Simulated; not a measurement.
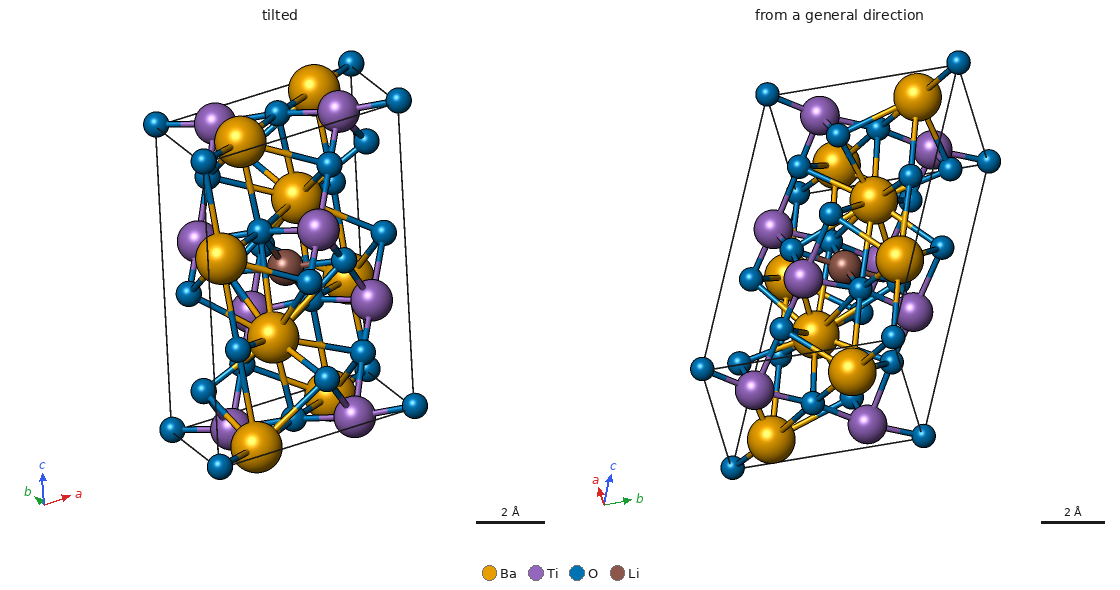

Shown here is a ball-and-stick view of the crystal, taken slightly off an axis and from a general direction. The lines enclose the supercell; boundary atoms appear with their images. The host is BaTiO3, in a cell of 30 sites, and the cell is neutral.

Which point defect does the cell hold?

Answer. An interstitial lithium atom. It is bonded to four O in a square planar arrangement at about 1.9 Å.

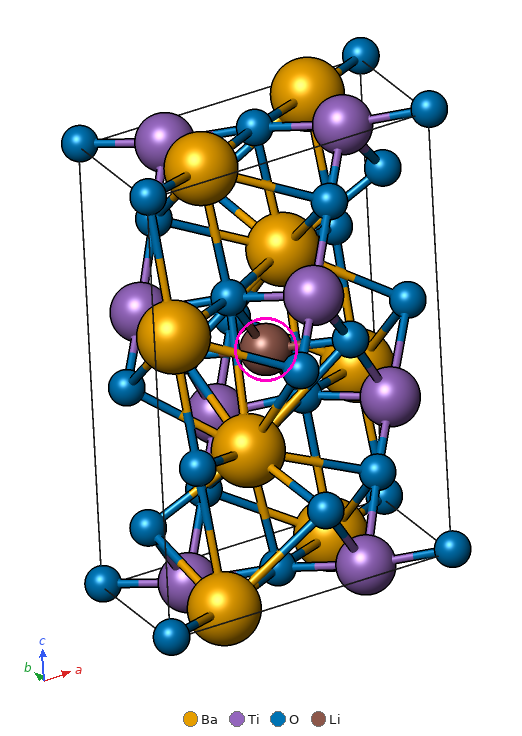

The same cell with a ring at the defect's site.

The atoms were relaxed in the host's cell with the program, DFT PBE, scalar-relativistic, plane waves, PAW.

Cost: the PBE relaxation behind this (31 atoms in its input) took 2.9 min on 8 threads of Arm Neoverse V2, with a peak memory of 2.4 GiB. The machine was shared, and the program was a development build.
